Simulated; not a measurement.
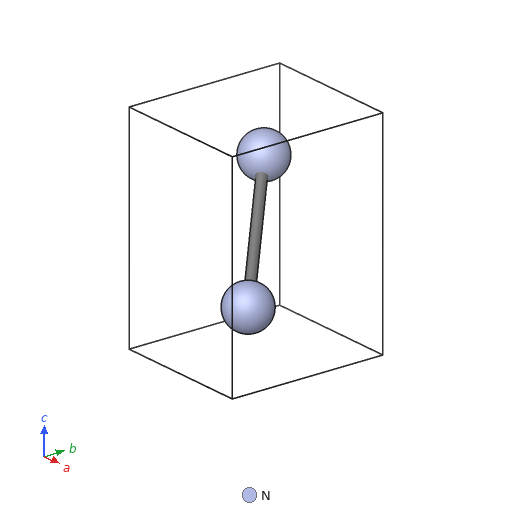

System: N, space group P6_3/mmc (No. 194). The picture shows the conventional cell.

Starting cell:
```cif
data_structure
_symmetry_space_group_name_H-M 'P 1'
_symmetry_Int_Tables_number 1
_cell_length_a 2.5195
_cell_length_b 2.5195
_cell_length_c 2.4460
_cell_angle_alpha 90.000
_cell_angle_beta 90.000
_cell_angle_gamma 120.000
_cell_volume 13.45
loop_
_atom_site_label
_atom_site_type_symbol
_atom_site_fract_x
_atom_site_fract_y
_atom_site_fract_z
_atom_site_occupancy
N1 N 0.33333 0.66667 0.75000 1
N2 N 0.66667 0.33333 0.25000 1
```

Method: plane-wave DFT, no spin polarisation; energies at scaled volumes of the given cell, shape and fractions fixed, counted from the fit's minimum, third-order Birch-Murnaghan fit. Level: PBE.

```json
{"setting": "k mesh", "value": "12×12×11"}
{"setting": "occupations", "value": "Fermi–Dirac"}
{"setting": "smearing width", "value": "0.05 eV"}
{"setting": "potentials", "value": "built-in PAW"}
{"setting": "wave cutoff", "value": "420 eV"}
{"setting": "density cutoff", "value": "1680 eV"}
```

Predict the energy and pressure against volume. The volume takes the values 6.3198, 6.4543, 6.5888, 6.7232, 6.8577, 6.9921, 7.1266 Å³/atom.

A third-order Birch–Murnaghan fit gives V0 = 7.06 Å³/atom, B0 = 191 GPa and B′ = 3.3. The energy falls from 54.68 meV/atom at volume 6.3198 Å³/atom to 0.33 meV/atom at 7.1266 Å³/atom. The pressure falls from 25.46 GPa at volume 6.3198 Å³/atom to −1.70 GPa at 7.1266 Å³/atom, and changes sign near 7.06 Å³/atom.

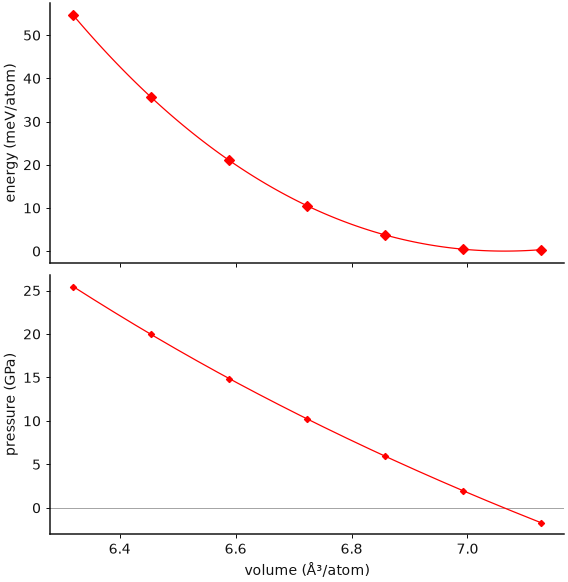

Limits of the calculation: the atomic fractions, and in a volume scan the shape, are frozen while scaling, which makes layered, chain and framework solids too stiff.

Timing: a run of the PBE equation of state behind this (2 atoms in its input) took 7.2 s of wall time on one thread of Intel Xeon at 2.3 GHz. The host was shared with other jobs. The program was a development build.
